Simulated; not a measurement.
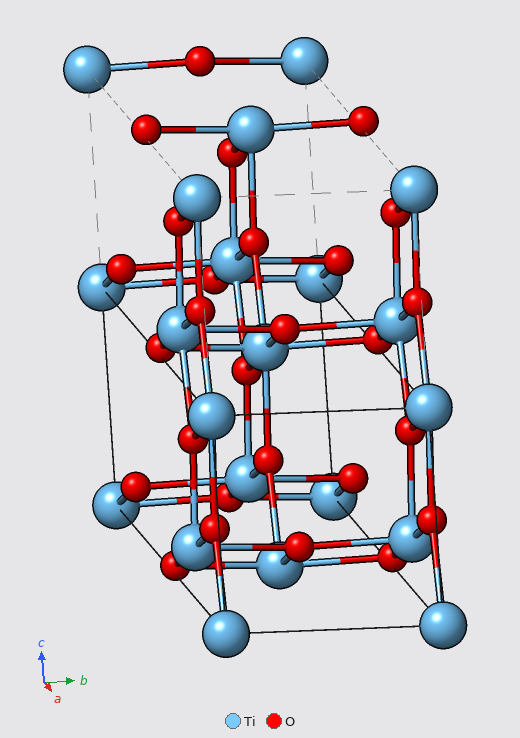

The figure gives a ball-and-stick picture of the atoms, viewed slightly off an axis. The solid box is one conventional unit cell, and 1×1×2 cells are shown.

Explain the picture.

The formula is TiO$_{2}$. Space group: Cm (No. 8). Lattice: base-centred monoclinic. Counting shared atoms by their share gives 4 Ti, 8 O, or 12 atoms. The coordination shell of Ti holds six O. About every O there are three Ti. Not all metal-metal contacts are counted. The bonds build a three-dimensional framework.

It goes back to a structure as deposited in the Crystallography Open Database. The cell was then strained or its atoms displaced on purpose. It was the input of a calculation with the program.

At this level of theory the cell isn't at rest (force components up to 1.4 eV/Å), so its distances can differ from those at equilibrium, the more so the softer the solid.

The PBE+U single point behind this (6 atoms in its input) took 37 s on one thread of Arm Neoverse V2, with a peak memory of 0.66 GiB. The host was shared with other jobs. The program was a development build.
